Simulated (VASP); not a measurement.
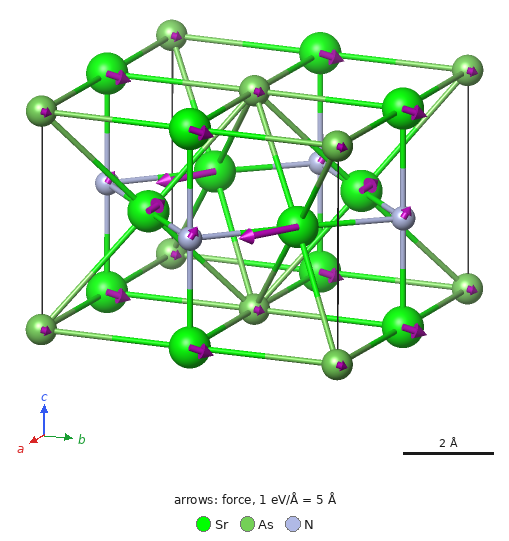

Starting geometry of a crystal of Sr3AsN (set up in P1) with the computed forces as purple arrows. Style: ball-and-stick. Shown: the conventional cell (2 times the calculation's cell), slightly off an axis. Lengths and directions refer to the drawn axes.

The run lets the atoms move in a fixed cell.

Method: Kohn-Sham DFT of a periodic cell, RPBE, VASP PAW PBE potentials, recommended (VASP 6.6.1).

Input file:
```
PREC = Accurate
ENCUT = 520
EDIFF = 1E-6
ISMEAR = 0
SIGMA = 0.05
LREAL = F
LASPH = T
NELM = 80
ALGO = Fast
ISIF = 2
LWAVE = F
LCHARG = F
GGA = RP
IBRION = 2
NSW = 40
EDIFFG = -0.02
```

Run as
```bash
cat potpaw_PBE.64/Sr_sv/POTCAR potpaw_PBE.64/As/POTCAR potpaw_PBE.64/N/POTCAR > POTCAR
mpirun -np 1 vasp_std > vasp.out
```

Question: What follows when this structure is relaxed?

Answer: It isn't relaxed: the largest force vector, on a Sr atom, is 0.30 eV/Å. The atoms end up moving mostly along the starting forces (cosine between the two patterns 0.96). The energy falls by 1.4 meV per atom in 6 geometry steps. The largest force component goes from 0.3 to 0.018 eV/Å. The largest move is that of a Sr atom, 0.032 Å along [2 −1 −1]. Largest moves by element: Sr 0.032 Å, As 0.010 Å, N 0.010 Å. The lattice vectors keep their values. Near-neighbour distances that change, for instance: Sr–Sr 3.570 → 3.610 Å, Sr–Sr 3.626 → 3.593 Å, Sr–Sr 3.550 → 3.582 Å, N–Sr 2.587 → 2.557 Å. The space group stays P1 (No. 1).

The RPBE relaxation behind this (5 atoms in its input) took 6.2 min (wall time) on one MPI rank of Intel Xeon 6975P-C (Granite Rapids). The host was shared with other jobs, which can slow a run.
